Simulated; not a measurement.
**Ge: a changed input and its effect**

System: Ge (P4₃2₁2, 12 atoms in the cell).
Method of run A: DFT PBEsol, scalar-relativistic, plane waves, PAW, no spin polarisation.

The structure derives from an entry of the Crystallography Open Database. Text and figures count atoms from 1; the logs count them from 0 in places.

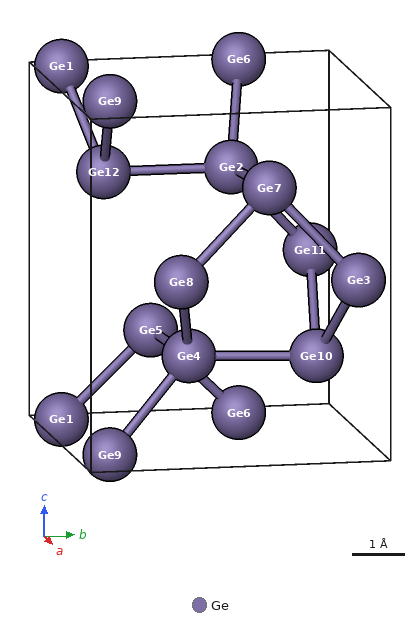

Fig. 1: The input geometry (ball-and-stick view of the cell of the calculation, seen slightly off an axis; atoms are numbered from 1 in the order of the input). An atom can appear more than once, as a periodic image. Near neighbours in the periodic cell (some may lie outside the picture): Ge has 4 Ge at 2.48 to 2.51 Å.

**Input file, run A**
```yaml
crystal:
  lattice:
    - [5.9247117677, 0.0, 0.0]
    - [0.0, 5.9247117677, 0.0]
    - [0.0, 0.0, 6.9711569615]
  atoms:
    - { symbol: Ge, position: [0.0886848383, 0.0886848383, 0.0] }
    - { symbol: Ge, position: [0.4113151617, 0.5886848383, 0.75] }
    - { symbol: Ge, position: [0.9113151617, 0.9113151617, 0.5] }
    - { symbol: Ge, position: [0.5886848383, 0.4113151617, 0.25] }
    - { symbol: Ge, position: [0.1716473526, 0.3694250636, 0.2567869302] }
    - { symbol: Ge, position: [0.1305749364, 0.6716473526, 0.0067869302] }
    - { symbol: Ge, position: [0.8283526474, 0.6305749364, 0.7567869302] }
    - { symbol: Ge, position: [0.8694250636, 0.3283526474, 0.5067869302] }
    - { symbol: Ge, position: [0.6716473526, 0.1305749364, -0.0067869302] }
    - { symbol: Ge, position: [0.6305749364, 0.8283526474, 0.2432130698] }
    - { symbol: Ge, position: [0.3283526474, 0.8694250636, 0.4932130698] }
    - { symbol: Ge, position: [0.3694250636, 0.1716473526, 0.7432130698] }
basis:
  ecutwfc: 420
kpoints:
  mp_grid: { grid: [6, 6, 6] }
  band_path:
    path:
      - [[0.0, 0.0, 0.0], [0.0, 0.5, 0.0], [0.5, 0.5, 0.0], [0.0, 0.0, 0.0], [0.0, 0.0, 0.5], [0.0, 0.5, 0.5], [0.5, 0.5, 0.5], [0.0, 0.0, 0.5]]
      - [[0.0, 0.5, 0.0], [0.0, 0.5, 0.5]]
      - [[0.5, 0.5, 0.0], [0.5, 0.5, 0.5]]
    npoints: 10
hamiltonian:
  xc: pbesol
scf:
  occupations: { method: gaussian, width: 0.02 }
  n_extra_bands: 30
output:
  forces: true
  stress: true
  eigenvalues: true
  populations: true
  dos: { projected: true, de: 0.02, nscf_kmesh: { grid: [9, 9, 9] } }
  bader: false
  write_density: true
  write_potential: true
  elf: true
  volumetric_format: npy
```

Launched with:
```bash
dft run input.yaml --threads 8 --pin off --max-ram 22528MiB --backend cpu --events-out ev --progress --plain --runs-dir out
```

Hardware: 8 threads of Intel Xeon @ 2.50GHz (Skylake/Cascade Lake), 189 GiB of memory available, shared host.

**Output, shortened to warnings, some set-up lines, iterations and results (run A)**
```
Basis set: ecut = 420 eV, 4751 PW (Γ), exchange–correlation on 80×80×96 points (8 copies of the dense FFT grid, shifted against one another)
Symmetry: 8 space group operations
k-points: 40 of 216 (time reversal used)
Initial density: superposition of atomic densities (neutral atoms: chi_scale 0, normalization atom), corrected by the library's trained network
[...]
SCF iter   1: F=—  HF=-51040.655225 eV  |F-HF|=—  |Δ(HF+E_count)|=         —  Δρ=1.90e-3  dr2=6.85e-3  ethr=1.77e-3  ⟨swp⟩=6.0  Hψ=17056  notcnv=0  defer=57
SCF iter   2: F=—  HF=-51040.646176 eV  |F-HF|=—  |Δ(HF+E_count)|=   9.05e-3  Δρ=9.73e-4  dr2=1.66e-3  ethr=4.08e-6  ⟨swp⟩=2.2  Hψ=8799  notcnv=0  defer=881
SCF iter   3: F=—  HF=-51040.646146 eV  |F-HF|=—  |Δ(HF+E_count)|=   3.06e-5  Δρ=2.44e-4  dr2=9.78e-5  ethr=9.89e-7  ⟨swp⟩=2.0  Hψ=6957  notcnv=0  defer=881
SCF iter   4: F=—  HF=-51040.646177 eV  |F-HF|=—  |Δ(HF+E_count)|=   3.09e-5  Δρ=1.33e-4  dr2=2.15e-5  ethr=5.82e-8  ⟨swp⟩=2.0  Hψ=6957  notcnv=0  defer=881
SCF iter   5: F=—  HF=-51040.646141 eV  |F-HF|=—  |Δ(HF+E_count)|=   3.53e-5  Δρ=1.86e-5  dr2=6.30e-7  ethr=1.28e-8  ⟨swp⟩=2.0  Hψ=6957  notcnv=0  defer=881
SCF iter   6: F=—  HF=-51040.646141 eV  |F-HF|=—  |Δ(HF+E_count)|=   2.11e-8  Δρ=8.21e-6  dr2=1.19e-7  ethr=5.95e-11  ⟨swp⟩=11.6  Hψ=35575  notcnv=0
SCF iter   7: F=-51040.646141 eV  HF=-51040.646141 eV  |F-HF|=1.42e-8  |Δ(HF+E_count)|=   9.59e-8  Δρ=2.69e-6  dr2=1.01e-8  ethr=5.95e-11  ⟨swp⟩=7.0  Hψ=21700  notcnv=0
SCF 1 converged in 7 iterations: F = -51040.646141 eV  dr2 = 1.01e-8
NSCF: frozen V_eff on 93 k-points
NSCF: frozen V_eff on 75 k-points
SCF converged after 7 iterations
Free energy (F): -51040.646141 eV
Harris-Foulkes:  -51040.646141 eV  (|F-HF|=1.42e-8)
Internal energy: -51040.646141 eV  (E = F + TS)
E sigma→0 (E₀):  -51040.646141 eV
Fermi energy:    9.443778 eV
--- Per-component energies (eV) ---
  E_band       = -1592.075745
  E_kinetic    = 1336.462476
  E_local      = -27722.022780  (includes V_loc(G=0)·N_el)
  E_nonlocal   = 5033.201983
  E_hartree    = 12140.592476
  E_xc         = -900.707404
  E_vxc        = -777.956029  (∫ρ·V_xc dr)
  E_paw        = -23740.503291  (= ΣΔE_a)
  E_vpaw       = -3742.935132  (= ΣTr[D̂ρ^β])
  E_aug_tail   = 0.003764  (compensation charges beyond the density's cutoff)
  E_ewald      = -17198.688601
  E_core_change = 11.015235  (= ΣΔE_core)
  E_smearing   = -0.000000  (= −TS)
  E_closure    = -0.000000  (closes the sum)
  Σ components = -51040.646141   (vs F -51040.646141, Δ=0.00e0)
--- Forces (eV/Å), atoms counted from 1 ---
  atom   1  Ge    -0.00181750    -0.00181750     0.00000000
  atom   2  Ge     0.00181750    -0.00181750     0.00000000
  atom   3  Ge     0.00181750     0.00181750    -0.00000000
  atom   4  Ge    -0.00181750     0.00181750    -0.00000000
  atom   5  Ge     0.00401363     0.00412962     0.00378400
  atom   6  Ge    -0.00412962     0.00401363     0.00378400
  atom   7  Ge    -0.00401363    -0.00412962     0.00378400
  atom   8  Ge     0.00412962    -0.00401363     0.00378400
  atom   9  Ge     0.00401363    -0.00412962    -0.00378400
  atom  10  Ge    -0.00412962    -0.00401363    -0.00378400
  atom  11  Ge    -0.00401363     0.00412962    -0.00378400
  atom  12  Ge     0.00412962     0.00401363    -0.00378400
  max |Σ_I F_I| component: 1.29e-16 eV/Å
--- Stress (GPa, compression-positive) ---
        0.024999       0.000000       0.000000
        0.000000       0.024999       0.000000
        0.000000       0.000000      -0.001510
  P = ⅓ Tr σ = 0.0162 GPa (0.162 kbar)
--- Löwdin populations: 12 sites ---
  site symbol       q [e]
     0     Ge     13.9642
     1     Ge     13.9642
     2     Ge     13.9642
     3     Ge     13.9642
     4     Ge     13.9871
     5     Ge     13.9871
     6     Ge     13.9871
     7     Ge     13.9871
     8     Ge     13.9871
     9     Ge     13.9871
    10     Ge     13.9871
    11     Ge     13.9871
  spilling = 0.001469 (of n_electrons = 168.000000)
```

The input of run B differs as follows (lines with − go, lines with + come):
```diff
-  n_extra_bands: 30
-  dos: { projected: true, de: 0.02, nscf_kmesh: { grid: [9, 9, 9] } }
+  dos: { projected: true, de: 0.02 }
-  write_density: true
-  write_potential: true
-  elf: true
-  volumetric_format: npy
+magnetization:
+  noncollinear: true
+  spin_orbit: true
```

Predict how the results change.

Spin–orbit coupling is switched on. The total energies belong to different models, so their difference says nothing on which is more stable or more accurate. The gap on the mesh goes from 0.45 to 0.42 eV. The SCF takes 8 iterations against 7. On the same kind of shared host run B took about 4 times as long. The two runs start from different initial densities, which also moves the count.

**Output, shortened to warnings, some set-up lines, iterations and results (run B)**
```
Basis set: ecut = 420 eV, 4751 PW (Γ), exchange–correlation on 80×80×96 points (8 copies of the dense FFT grid, shifted against one another)
Symmetry: 8 space group operations + 8 with time reversal
k-points: 40 of 216 (time reversal used)
Initial density: superposition of atomic densities (chi_scale 0.1, normalization cell)
[...]
SCF iter   1: F=—  HF=-51042.092887 eV  |F-HF|=—  |Δ(HF+E_count)|=         —  Δρ=3.14e-2  dr2=1.85e0  dr2_m=0.00e0 (ungated)  ethr=3.10e-3  |M|=0.00e0 ∫|m|=0.00e0 μB  …
SCF iter   2: F=—  HF=-51041.942143 eV  |F-HF|=—  |Δ(HF+E_count)|=   1.51e-1  Δρ=2.35e-2  dr2=1.02e0  dr2_m=0.00e0 (ungated)  ethr=1.10e-3  |M|=0.00e0 ∫|m|=0.00e0 μB  …
SCF iter   3: F=—  HF=-51041.783824 eV  |F-HF|=—  |Δ(HF+E_count)|=   1.58e-1  Δρ=2.02e-3  dr2=8.92e-3  dr2_m=0.00e0 (ungated)  ethr=6.05e-4  |M|=0.00e0 ∫|m|=0.00e0 μB  …
SCF iter   4: F=—  HF=-51041.779975 eV  |F-HF|=—  |Δ(HF+E_count)|=   3.85e-3  Δρ=7.34e-4  dr2=1.29e-3  dr2_m=0.00e0 (ungated)  ethr=5.31e-6  |M|=0.00e0 ∫|m|=0.00e0 μB  …
SCF iter   5: F=—  HF=-51041.780228 eV  |F-HF|=—  |Δ(HF+E_count)|=   2.53e-4  Δρ=1.91e-4  dr2=7.19e-5  dr2_m=0.00e0 (ungated)  ethr=7.68e-7  |M|=0.00e0 ∫|m|=0.00e0 μB  …
SCF iter   6: F=—  HF=-51041.780267 eV  |F-HF|=—  |Δ(HF+E_count)|=   3.93e-5  Δρ=5.47e-5  dr2=7.25e-6  dr2_m=0.00e0 (ungated)  ethr=4.28e-8  |M|=0.00e0 ∫|m|=0.00e0 μB  …
SCF iter   7: F=—  HF=-51041.780262 eV  |F-HF|=—  |Δ(HF+E_count)|=   4.69e-6  Δρ=1.62e-5  dr2=5.01e-7  dr2_m=0.00e0 (ungated)  ethr=4.32e-9  |M|=0.00e0 ∫|m|=0.00e0 μB  …
SCF iter   8: F=-51041.780262 eV  HF=-51041.780262 eV  |F-HF|=1.22e-8  |Δ(HF+E_count)|=   5.39e-8  Δρ=3.85e-6  dr2=2.53e-8  dr2_m=0.00e0 (ungated)  ethr=5.95e-11  |M|=0.00e0 …
SCF 1 converged in 8 iterations: F = -51041.780262 eV  dr2 = 2.53e-8
NSCF: frozen V_eff on 93 k-points
SCF converged after 8 iterations
Magnetization: |M| = 0.0000 μB,  M = (+0.0000, +0.0000, +0.0000) μB
Absolute magnetization: 0.0000 μB (∫|m|)
  site 0: m = (+0.0000, +0.0000, +0.0000) μB, |m| = 0.0000 μB  (R = 1.02 Å)
  site 1: m = (+0.0000, +0.0000, +0.0000) μB, |m| = 0.0000 μB  (R = 1.02 Å)
  site 2: m = (+0.0000, +0.0000, +0.0000) μB, |m| = 0.0000 μB  (R = 1.02 Å)
  site 3: m = (+0.0000, +0.0000, +0.0000) μB, |m| = 0.0000 μB  (R = 1.02 Å)
  site 4: m = (+0.0000, +0.0000, +0.0000) μB, |m| = 0.0000 μB  (R = 1.02 Å)
  site 5: m = (+0.0000, +0.0000, +0.0000) μB, |m| = 0.0000 μB  (R = 1.02 Å)
  site 6: m = (+0.0000, +0.0000, +0.0000) μB, |m| = 0.0000 μB  (R = 1.02 Å)
  site 7: m = (+0.0000, +0.0000, +0.0000) μB, |m| = 0.0000 μB  (R = 1.02 Å)
  site 8: m = (+0.0000, +0.0000, +0.0000) μB, |m| = 0.0000 μB  (R = 1.02 Å)
  site 9: m = (+0.0000, +0.0000, +0.0000) μB, |m| = 0.0000 μB  (R = 1.02 Å)
  site 10: m = (+0.0000, +0.0000, +0.0000) μB, |m| = 0.0000 μB  (R = 1.02 Å)
  site 11: m = (+0.0000, +0.0000, +0.0000) μB, |m| = 0.0000 μB  (R = 1.02 Å)
Free energy (F): -51041.780262 eV
Harris-Foulkes:  -51041.780262 eV  (|F-HF|=1.22e-8)
Internal energy: -51041.780262 eV  (E = F + TS)
E sigma→0 (E₀):  -51041.780262 eV
Fermi energy:    9.451112 eV
--- Per-component energies (eV) ---
  E_band       = -1591.722079
  E_kinetic    = 1336.746203
  E_local      = -27722.072564  (includes V_loc(G=0)·N_el)
  E_nonlocal   = 5035.564566
  E_hartree    = 12140.620348
  E_xc         = -900.806397
  E_vxc        = -778.036426  (∫ρ·V_xc dr)
  E_paw        = -23744.201259  (= ΣΔE_a)
  E_vpaw       = -3745.175727  (= ΣTr[D̂ρ^β])
  E_aug_tail   = 0.003754  (compensation charges beyond the density's cutoff)
  E_ewald      = -17198.688601
  E_core_change = 11.053687  (= ΣΔE_core)
  E_smearing   = -0.000000  (= −TS)
  E_closure    = -0.000000  (closes the sum)
  Σ components = -51041.780262   (vs F -51041.780262, Δ=0.00e0)
--- Forces (eV/Å), atoms counted from 1 ---
  atom   1  Ge    -0.00195563    -0.00195563     0.00000000
  atom   2  Ge     0.00195563    -0.00195563     0.00000000
  atom   3  Ge     0.00195563     0.00195563    -0.00000000
  atom   4  Ge    -0.00195563     0.00195563     0.00000000
  atom   5  Ge     0.00448110     0.00420229     0.00231711
  atom   6  Ge    -0.00420229     0.00448110     0.00231711
  atom   7  Ge    -0.00448110    -0.00420229     0.00231711
  atom   8  Ge     0.00420229    -0.00448110     0.00231711
  atom   9  Ge     0.00448110    -0.00420229    -0.00231711
  atom  10  Ge    -0.00420229    -0.00448110    -0.00231711
  atom  11  Ge    -0.00448110     0.00420229    -0.00231711
  atom  12  Ge     0.00420229     0.00448110    -0.00231711
[...]
```

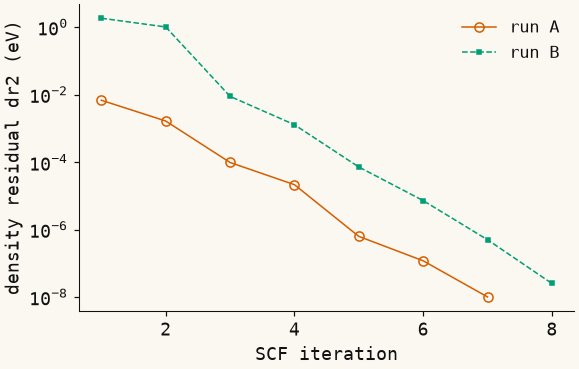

Fig. 2: Convergence of the two runs: density residual dr2 against the SCF iteration. Run A takes 7 iterations in all, and run B takes 8.

**The two runs side by side**

```tsv
quantity	run A	run B
outcome	converged	converged
free energy per atom (eV)	−4253.3872	−4253.4817
gap on the mesh (eV)	0.45	0.42
pressure (GPa)	0.02	0.00
largest force (eV/Å)	0.007	0.007
SCF iterations	7	8
irreducible k-points	40	40
plane waves at Γ	4751	4751
net moment of the cell (μB)	–	0.00
absolute moment of the cell (μB)	–	0.00
wall time (shared host)	1.8 min	7.3 min
```
